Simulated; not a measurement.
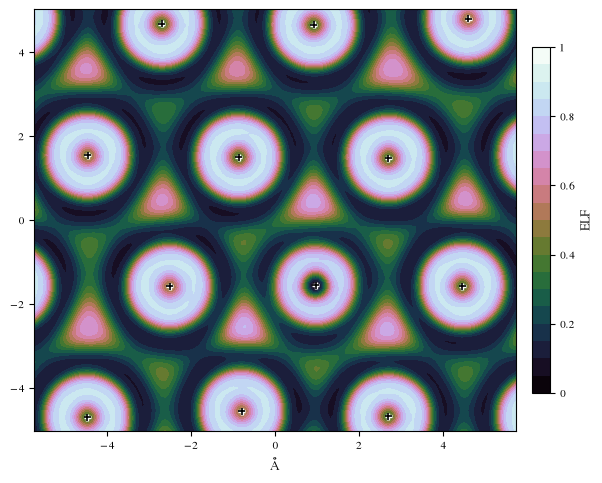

The ELF on a plane through atoms (crosses mark nuclei in the plane).

Computed with DFT PBEsol, scalar-relativistic, plane waves, PAW.

Candidates:
A. SnClF, a = 3.97 Å, b = 3.97 Å, c = 7.31 Å, α = 90.00°, β = 90.00°, γ = 90.00°. Space group P4/nmm; a structure from a database of computed crystals, not necessarily the ambient phase; changed on purpose from its base cell (strain +0.0100 x Voigt [0, 0, 1, 0, 0, 0], atoms carried along).
B. ZnCu₂SnSe₄, a = 6.93 Å, b = 6.93 Å, c = 8.00 Å, α = 90.00°, β = 90.00°, γ = 109.44°. Space group I-4; a cell that goes back to a database of computed crystals (as listed there, or changed since), not necessarily the ambient phase; computed without spin polarisation.
C. Y₁₆Zr (cell with a defect), a = 8.37 Å, b = 8.37 Å, c = 8.37 Å, α = 80.31°, β = 80.31°, γ = 80.31°. 

Which system is this?

Answer. Candidate C: Y₁₆Zr on the (111) plane of the calculation cell, which holds Zr and Y. Y–Y (3.43 Å): the ELF is about 0.15 at the midpoint: no shared electron pair shows on this line. Y–Zr (3.48 Å): the ELF is about 0.30 at the midpoint; no localised pair shows between them.

Wall-clock times: PBEsol single point (6 atoms), 25 s on one thread; PBEsol relaxation (17 atoms), 2.7 min on 4 threads; PBEsol cell relaxation (16 atoms), 9.6 min on 2 threads. They ran on Intel Xeon at 2.5 GHz (Skylake/Cascade Lake). The times give a sense of scale, and aren't a controlled comparison. The hosts were shared, so the times are rough. The program was a development build.
